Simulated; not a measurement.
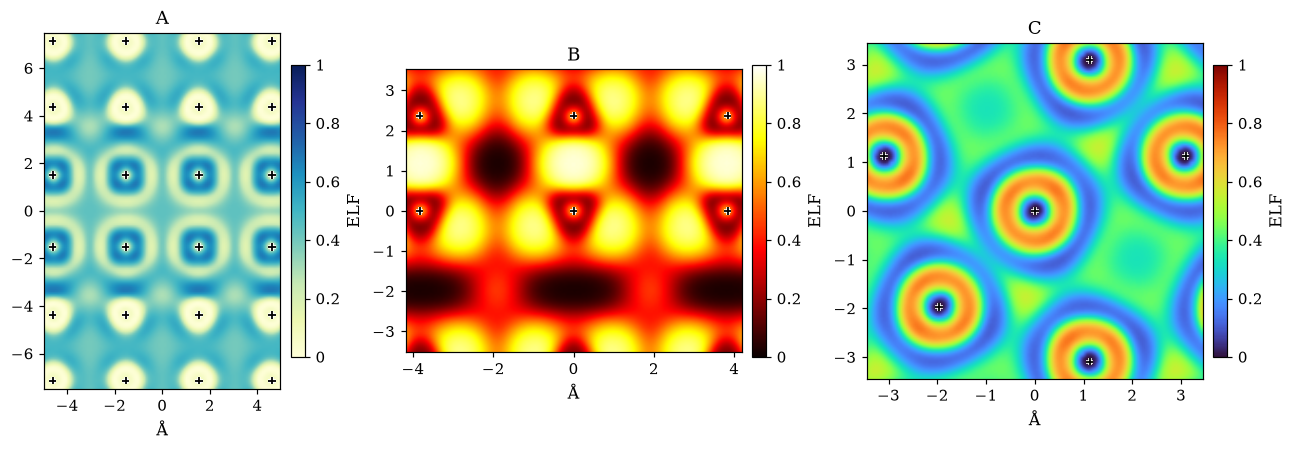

The ELF of 3 systems, each on a plane through atoms (crosses mark nuclei in the plane).

Method: DFT r2SCAN, scalar-relativistic, plane waves, PAW.

System 1: Ta$_{2}$Ni, the (001) plane of the conventional cell. Space group I4/mcm; computed without spin polarisation.

```yaml
crystal:
  lattice:
    - [6.18854, 0.00000, 0.00000]
    - [0.00000, 6.18854, 0.00000]
    - [0.00000, 0.00000, 4.84216]
  atoms:
    - { symbol: Ta, position: [0.15903, 0.65903, 0.00000] }
    - { symbol: Ta, position: [0.65903, 0.15903, 0.50000] }
    - { symbol: Ta, position: [0.34097, 0.15903, 0.00000] }
    - { symbol: Ta, position: [0.84097, 0.65903, 0.50000] }
    - { symbol: Ta, position: [0.84097, 0.34097, 0.00000] }
    - { symbol: Ta, position: [0.34097, 0.84097, 0.50000] }
    - { symbol: Ta, position: [0.15903, 0.34097, 0.50000] }
    - { symbol: Ta, position: [0.65903, 0.84097, 0.00000] }
    - { symbol: Ni, position: [0.00000, 0.00000, 0.25000] }
    - { symbol: Ni, position: [0.50000, 0.50000, 0.75000] }
    - { symbol: Ni, position: [0.00000, 0.00000, 0.75000] }
    - { symbol: Ni, position: [0.50000, 0.50000, 0.25000] }
```

System 2: Si, the (010) plane of the conventional cell. Space group P6₃/mmc; a structure from a database of computed crystals, not necessarily the ambient phase.

```cif
data_structure
_symmetry_space_group_name_H-M 'P 1'
_symmetry_Int_Tables_number 1
_cell_length_a 3.8319
_cell_length_b 3.8319
_cell_length_c 6.3418
_cell_angle_alpha 90.000
_cell_angle_beta 90.000
_cell_angle_gamma 120.000
_cell_volume 80.64
loop_
_atom_site_label
_atom_site_type_symbol
_atom_site_fract_x
_atom_site_fract_y
_atom_site_fract_z
_atom_site_occupancy
Si1 Si 0.33333 0.66667 0.06309 1
Si2 Si 0.66667 0.33333 0.56309 1
Si3 Si 0.33333 0.66667 0.43691 1
Si4 Si 0.66667 0.33333 0.93691 1
```

System 3: Al$_{3}$Ru$_{2}$, the (100) plane of the conventional cell. Space group I4/mmm; a structure from a database of computed crystals, not necessarily the ambient phase; computed without spin polarisation.

### Which map belongs to which system?

Panel A is system 3, Al$_{3}$Ru$_{2}$: the plane holds Al and Ru. Panel B is system 2, Si: the plane holds Si. Si–Si (2.37 Å): the ELF peaks at about 0.95 between the atoms; a covalent bond. Panel C is system 1, Ta$_{2}$Ni: the plane holds Ta. Ta–Ta (2.78 Å): the ELF is about 0.25 at the midpoint (no localised pair shows between them).

Run times: 3 timed runs behind this (r2SCAN cell relaxation; inputs of 4 to 6 atoms) took 60 s to 9.2 min of wall time each, on one thread of various AMD EPYC, Arm Neoverse and Intel Xeon processors. Launch command: `dft run input.yaml --threads 1 --pin off --max-ram 2560MiB --backend cpu --events-out ev --progress --plain --runs-dir out`. The hosts were shared, so the times are rough. The program was a development build.
